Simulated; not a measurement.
**TiSi: 5 runs along one coordinate**

System: TiSi (2 atoms in the cell).
Method: DFT r2SCAN, scalar-relativistic, plane waves, PAW, no spin polarisation.

The 5 runs differ only in the geometry, by a shift of atoms along one path in a fixed cell. The shift s is measured from run 3: Si2 moves along the Cartesian direction (1.00, 0.00, 0.00). The structure derives from a Materials Project entry.

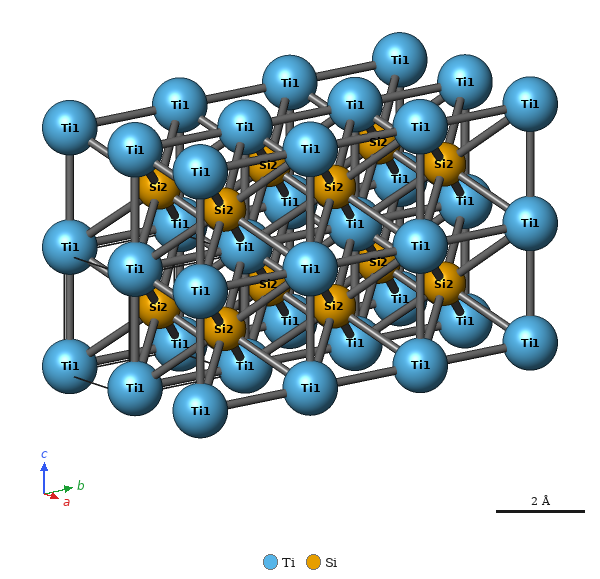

Figure 1. The structure of run 3 (ball-and-stick view of the cell of the calculation, repeated 2 × 3 × 2, seen slightly off an axis; atoms are numbered from 1 in the order of the input). An atom can appear more than once, as a periodic image.

### Input of run 3
```yaml
crystal:
  lattice:
    - [3.8127853766, 0.0, 0.0]
    - [0.0, 1.8165394101, 2.0762868814]
    - [0.0, -1.8165394101, 2.0762868814]
  atoms:
    - { symbol: Ti, position: [0.0, 0.0503224027, 0.0503224027] }
    - { symbol: Si, position: [0.5196706587, 0.5511775973, 0.5511775973] }
basis:
  ecutwfc: 500
kpoints:
  mp_grid: { grid: [16, 22, 22] }
hamiltonian:
  xc: r2scan
scf:
  occupations: { method: gaussian, width: 0.15 }
output:
  forces: true
  stress: true
  eigenvalues: true
```

Command:
```bash
dft run input.yaml --threads 1 --pin off --max-ram 2560MiB --backend cpu --events-out ev --progress --plain --runs-dir out
```

Lattice vectors (Å) and fractional positions of run 3:
```
   3.812785    0.000000    0.000000
   0.000000    1.816539    2.076287
   0.000000   -1.816539    2.076287
Ti  0.000000  0.050322  0.050322
Si  0.519671  0.551178  0.551178
```

Run 2 differs from it as follows:
```diff
-    - { symbol: Si, position: [0.5196706587, 0.5511775973, 0.5511775973] }
+    - { symbol: Si, position: [0.4606586825, 0.5511775973, 0.5511775973] }
```

### Results, with one run withheld

```csv
run,shift s of Si2 (Å),"free energy per atom, from the lowest run given (meV)",pressure (GPa),force along the path (eV/Å)
1,−0.3750,190.01,6.81,2.806
2,−0.2250,?,?,?
3,0.0000,0.00,0.43,−0.649
4,0.1125,64.81,2.64,−1.669
5,0.1875,141.12,5.20,−2.411
```

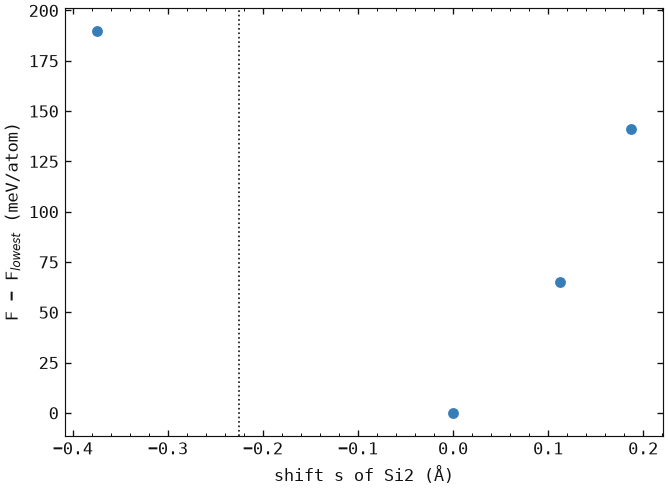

Figure 2. Free energy per atom of the runs given; the dotted line marks run 2.

Estimate the energy of run 2 from the others.

A quadratic polynomial in the coordinate, fitted to the 4 runs given, misses them by at most 0.63 meV per atom. With x = s + 0.0188, it reads F = −5.7877 + 248.31 x + 2240.5 x² (meV per atom). At run 2 it gives 38.27 meV per atom, and the run itself gives 36.80. The slope of the fit gives a force −dF/ds of 1.351 eV/Å along the path (summed over the atoms that move), and the printed forces give 1.319 eV/Å. The fit has its minimum at s = −0.0742 Å.

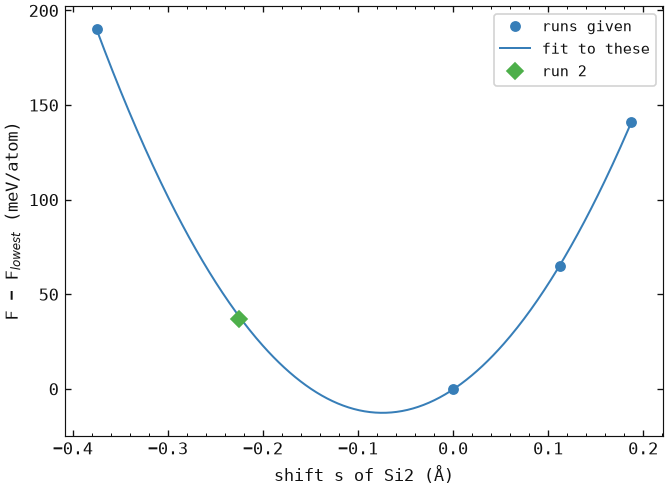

Figure 3. The fit and the withheld run.

### Output, shortened to warnings, some set-up lines, iterations and results (run 2)
```
Basis set: ecut = 500 eV, 729 PW (Γ), exchange–correlation on 120×96×96 points (64 copies of the dense FFT grid, shifted against one another)
Symmetry: 2 space group operations
k-points: 2037 of 7744 (time reversal used)
Initial density: superposition of atomic densities (neutral atoms: chi_scale 0, normalization atom), corrected by the library's trained network
[...]
SCF iter   1: F=—  HF=-3144.374866 eV  |F-HF|=—  |Δ(HF+E_count)|=         —  Δρ=1.32e-2  dr2=4.55e-2  dr2_τ=2.39e-2  ethr=1.77e-3  ⟨swp⟩=5.0  Hψ=137470  notcnv=0
SCF iter   2: F=—  HF=-3144.417367 eV  |F-HF|=—  |Δ(HF+E_count)|=   4.25e-2  Δρ=4.35e-3  dr2=3.71e-3  dr2_τ=6.66e-4  ethr=2.84e-4  ⟨swp⟩=2.5  Hψ=62284  notcnv=0
SCF iter   3: F=—  HF=-3144.417935 eV  |F-HF|=—  |Δ(HF+E_count)|=   5.67e-4  Δρ=1.98e-3  dr2=8.28e-4  dr2_τ=4.10e-5  ethr=2.32e-5  ⟨swp⟩=2.4  Hψ=34272  notcnv=0
SCF iter   4: F=—  HF=-3144.418288 eV  |F-HF|=—  |Δ(HF+E_count)|=   3.53e-4  Δρ=8.51e-4  dr2=3.12e-4  dr2_τ=1.70e-5  ethr=5.17e-6  ⟨swp⟩=2.7  Hψ=38220  notcnv=0
SCF iter   5: F=—  HF=-3144.418254 eV  |F-HF|=—  |Δ(HF+E_count)|=   3.43e-5  Δρ=1.31e-4  dr2=1.67e-6  dr2_τ=2.54e-7  ethr=1.95e-6  ⟨swp⟩=2.1  Hψ=29528  notcnv=0
SCF iter   6: F=—  HF=-3144.418254 eV  |F-HF|=—  |Δ(HF+E_count)|=   1.10e-7  Δρ=2.69e-5  dr2=3.91e-7  dr2_τ=9.55e-9  ethr=1.04e-8  ⟨swp⟩=2.6  Hψ=40948  notcnv=0
SCF iter   7: F=-3144.418254 eV  HF=-3144.418254 eV  |F-HF|=2.41e-9  |Δ(HF+E_count)|=   1.03e-7  Δρ=8.01e-6  dr2=1.06e-8  dr2_τ=5.61e-10  ethr=6.25e-10  ⟨swp⟩=5.2  Hψ=102730  …
SCF 1 converged in 7 iterations: F = -3144.418254 eV  dr2 = 1.06e-8
SCF converged after 7 iterations
Free energy (F): -3144.418254 eV
Harris-Foulkes:  -3144.418254 eV  (|F-HF|=2.41e-9)
Internal energy: -3144.407159 eV  (E = F + TS)
E sigma→0 (E₀):  -3144.412706 eV
Entropy (-TS):   -0.011095 eV (-5.548 meV/atom)
Fermi energy:    13.731242 eV
--- Per-component energies (eV) ---
  E_band       = -138.461026
  E_kinetic    = 318.191243
  E_local      = -953.524980  (includes V_loc(G=0)·N_el)
  E_nonlocal   = 32.413832
  E_hartree    = 411.606886
  E_xc         = -146.756325
  E_vxc        = -186.265954  (∫ρ·V_xc dr)
  E_paw        = -1576.931263  (= ΣΔE_a)
  E_vpaw       = -183.848469  (= ΣTr[D̂ρ^β])
  E_aug_tail   = 0.000099  (compensation charges beyond the density's cutoff)
  E_vtau       = 11.359482  (kinetic-family band-sum trace: ∫τ·v_τ [+ j·A + Jᵃ·Aᵃ] dr)
  E_ewald      = -1229.076760
  E_core_change = -0.329890  (= ΣΔE_core)
  E_smearing   = -0.011095  (= −TS)
  E_closure    = -0.000000  (closes the sum)
  Σ components = -3144.418254   (vs F -3144.418254, Δ=0.00e0)
--- Forces (eV/Å), atoms counted from 1 ---
  atom   1  Ti    -1.31945023     0.00000000     0.00538208
  atom   2  Si     1.31946007    -0.00000000    -0.00539111
  max |Σ_I F_I| component: 9.85e-6 eV/Å
--- Stress (GPa, compression-positive) ---
        1.956552      -0.000000      -0.045333
       -0.000000       1.718707       0.000000
       -0.045333       0.000000       1.390665
  P = ⅓ Tr σ = 1.6886 GPa (16.886 kbar)
```

Run times: 5 timed runs behind this (r2SCAN single point; inputs of 2 atoms) took 1.7 to 1.8 min of wall time each (median 1.8 min), on one thread of Intel Xeon at 2.7 GHz. The hosts were shared, so the times are rough. The program was a development build.
